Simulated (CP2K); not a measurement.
# Energy of YSb along an even scaling of the cell

System: YSb (Fm-3m, 2 atoms in the cell).
Method: Kohn-Sham DFT of a periodic cell, r2SCAN, GTH-SCAN with UZH-TZVP basis, no spin polarisation (CP2K 2026.2).

The 6 runs differ only in the geometry, by an even scaling of the cell at fixed fractional positions. The structure derives from an entry of the Crystallography Open Database.

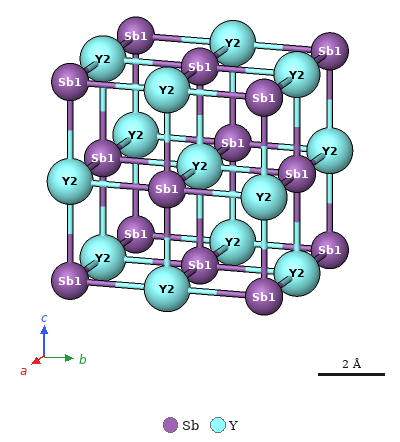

Figure 1. The structure of run 4 (ball-and-stick view of the cell 4 times as large as that of the calculation, set on its symmetry axes, seen slightly off an axis; atoms are numbered from 1 in the order of the input). An atom can appear more than once, as a periodic image.

## Input of run 4
```
&GLOBAL
  PROJECT ysb_eos
  RUN_TYPE ENERGY_FORCE
  PRINT_LEVEL LOW
&END GLOBAL
&FORCE_EVAL
  METHOD QS
  STRESS_TENSOR ANALYTICAL
  &DFT
    BASIS_SET_FILE_NAME BASIS_MOLOPT_UZH
    POTENTIAL_FILE_NAME POTENTIAL_UZH
    WFN_RESTART_FILE_NAME previous-RESTART.kp
    &MGRID
      CUTOFF 675
      REL_CUTOFF 60
      NGRIDS 5
    &END MGRID
    &QS
      METHOD GPW
      EPS_DEFAULT 1.0E-9
    &END QS
    &KPOINTS
      SCHEME MONKHORST-PACK 8 8 8
      GAMMA_CENTERED T
      SYMMETRY T
      SYMMETRY_BACKEND SPGLIB
    &END KPOINTS
    &SCF
      SCF_GUESS RESTART
      EPS_SCF 1.0E-6
      MAX_SCF 100
      ADDED_MOS 13
      CHOLESKY OFF
      EPS_EIGVAL 1.0E-7
      &DIAGONALIZATION ON
        ALGORITHM STANDARD
      &END DIAGONALIZATION
      &MIXING ON
        METHOD BROYDEN_MIXING
        ALPHA 0.4
        BETA 1.5
        NBUFFER 8
      &END MIXING
      &SMEAR ON
        METHOD FERMI_DIRAC
        ELECTRONIC_TEMPERATURE 580.23
      &END SMEAR
    &END SCF
    &XC
      &XC_FUNCTIONAL
        &MGGA_X_R2SCAN
        &END MGGA_X_R2SCAN
        &MGGA_C_R2SCAN
        &END MGGA_C_R2SCAN
      &END XC_FUNCTIONAL
    &END XC
    &PRINT
      &KPOINTS ON
      &END KPOINTS
      &MULLIKEN ON
      &END MULLIKEN
      &MO ON
        ENERGIES T
        OCCUPATION_NUMBERS T
        &EACH
          QS_SCF 0
        &END EACH
        ADD_LAST NUMERIC
      &END MO
    &END PRINT
  &END DFT
  &SUBSYS
    &CELL
      A 4.4059785155 0.0000000000 0.0000000000
      B 2.2029892578 3.8156893230 0.0000000000
      C 2.2029892578 1.2718964410 3.5974663936
      PERIODIC XYZ
    &END CELL
    &COORD
      SCALED
      Sb  0.0000000000 0.0000000000 0.0000000000
      Y   0.5000000000 0.5000000000 0.5000000000
    &END COORD
    &KIND Sb
      BASIS_SET TZVP-MOLOPT-SCAN-GTH-q5
      POTENTIAL GTH-SCAN-q5
    &END KIND
    &KIND Y
      BASIS_SET TZVP-MOLOPT-SCAN-GTH-q11
      POTENTIAL GTH-SCAN-q11
    &END KIND
    &PRINT
      &ATOMIC_COORDINATES ON
      &END ATOMIC_COORDINATES
      &CELL ON
      &END CELL
    &END PRINT
  &END SUBSYS
  &PRINT
    &FORCES ON
    &END FORCES
    &STRESS_TENSOR ON
    &END STRESS_TENSOR
  &END PRINT
&END FORCE_EVAL
```

Command:
```bash
OMP_NUM_THREADS=1 cp2k.psmp -i ysb_eos.inp -o ysb_eos.out
```

Lattice vectors (Å) and fractional positions of run 4:
```
   4.405979    0.000000    0.000000
   2.202989    3.815689    0.000000
   2.202989    1.271896    3.597466
Sb  0.000000  0.000000  0.000000
Y   0.500000  0.500000  0.500000
```

Run 5 differs from it as follows:
```diff
-      A 4.4059785155 0.0000000000 0.0000000000
-      B 2.2029892578 3.8156893230 0.0000000000
-      C 2.2029892578 1.2718964410 3.5974663936
+      A 4.4345895673 0.0000000000 0.0000000000
+      B 2.2172947837 3.8404672207 0.0000000000
+      C 2.2172947837 1.2801557402 3.6208272195
```

## Results, with one run withheld

| run | volume per atom (Å³) | free energy per atom, from the lowest run given (meV) | pressure (GPa) |
| --- | --- | --- | --- |
| 1 | 27.868 | 22.82 | 4.58 |
| 2 | 28.461 | 8.96 | 2.93 |
| 3 | 29.054 | 0.91 | 1.44 |
| 4 | 30.240 | 0.00 | −1.11 |
| 5 | 30.833 | ? | ? |
| 6 | 31.426 | 16.21 | −3.20 |

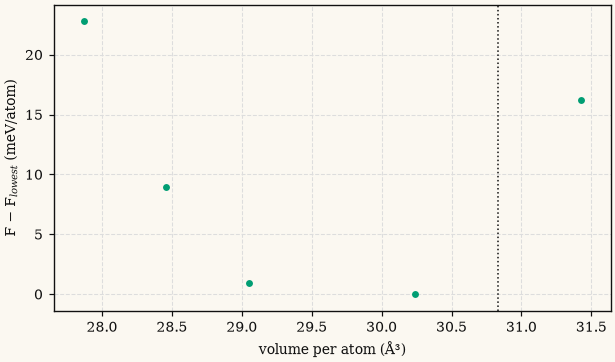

Figure 2. Free energy per atom of the runs given; the dotted line marks run 5.

Fit the runs given and predict run 5.

A cubic polynomial in V^(−2/3) (the Birch–Murnaghan form), fitted to the 5 runs given, misses them by under 0.01 meV per atom. With x = V^(−2/3) − 0.10506 Å⁻², it reads F = −1.1926 + 1885.4 x + 1.2165e+06 x² + 6.7894e+05 x³ (meV per atom). At run 5 it gives 6.18 meV per atom, and the run itself gives 6.18. The slope of the fit gives a pressure −dF/dV of −2.21 GPa there, and the run prints −2.21 GPa. The fit has its minimum at 29.694 Å³ per atom, where V d²F/dV² gives 63.4 GPa: the bulk modulus at this level, since symmetry fixes the shape and the positions.

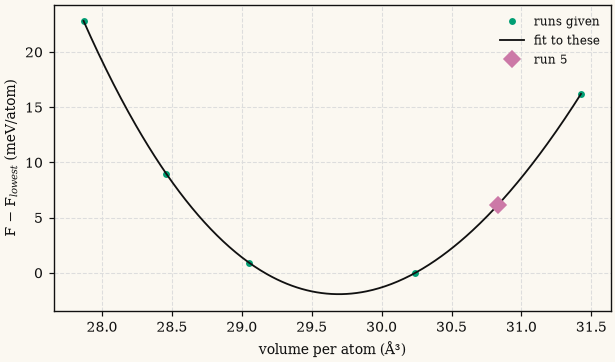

Figure 3. The fit and the withheld run.

## Some lines of the output (run 5)
```
[...]
 CELL| Volume [angstrom^3]:                                            61.665931
 CELL_REF| Volume [angstrom^3]:                                        61.665931
                        Smear method:                                FERMI_DIRAC
  Step     Update method      Time    Convergence         Total energy    Change
  Fermi energy:                                                 0.23005292103615
  Total energy:                                               -43.87268283979312
  Total energy (extrapolated to T->0):                        -43.87263751049468
 MO| E(Fermi):            0.230053 a.u.          6.260058 eV
```

Cost: 6 timed runs behind this (r2SCAN single point; inputs of 2 atoms) needed 96 s to 2.7 min of wall time each (median 2.1 min), on one thread of AMD EPYC 9R45 (Zen 5). The hosts were shared with other jobs, which can slow a run.
